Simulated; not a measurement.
```
Sr Te
1.0
     6.71844    0.00000    0.00000
     0.00000    6.71844    0.00000
     0.00000    0.00000    6.71844
Sr Te
4 4
Direct
  0.00000 0.00000 0.00000
  0.50000 0.50000 0.00000
  0.50000 0.00000 0.50000
  0.00000 0.50000 0.50000
  0.50000 0.00000 0.00000
  0.00000 0.50000 0.00000
  0.00000 0.00000 0.50000
  0.50000 0.50000 0.50000
```

Space group Fm-3m.

These are results of an electronic-structure code, DFT PBE, scalar-relativistic, plane waves, PAW, not measurements.

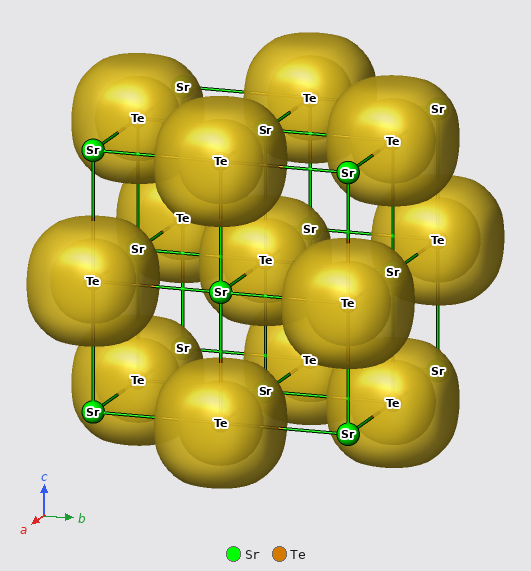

SrTe. Isosurface of the electron localisation function at 0.6 (yellow), seen slightly off an axis. Core shells and regions of very low density are left out. Sticks mark near contacts.

> Describe the localisation domains.

At this value the surface marks out four regions wrapped around Te (the valence shell of each), counted in one cell of 8 atoms. Any copies at cell faces, edges or corners count once. Along the contacts the grid gives the following. Sr–Te (3.36 Å): the ELF peaks at about 0.75 in the valence shell of Te, 1.3 Å from its nucleus, and drops to about 0.10 between the two atoms.

A run of the PBE cell relaxation behind this (2 atoms in its input) took 4.1 s on 2 threads of Intel Xeon 6975P-C (Granite Rapids), with a peak memory of 0.41 GiB. The command was `dft run input.yaml --threads 2 --pin off --max-ram 5120MiB --backend cpu --events-out ev --progress --plain --runs-dir out`. The host was shared, and the program was a development build.
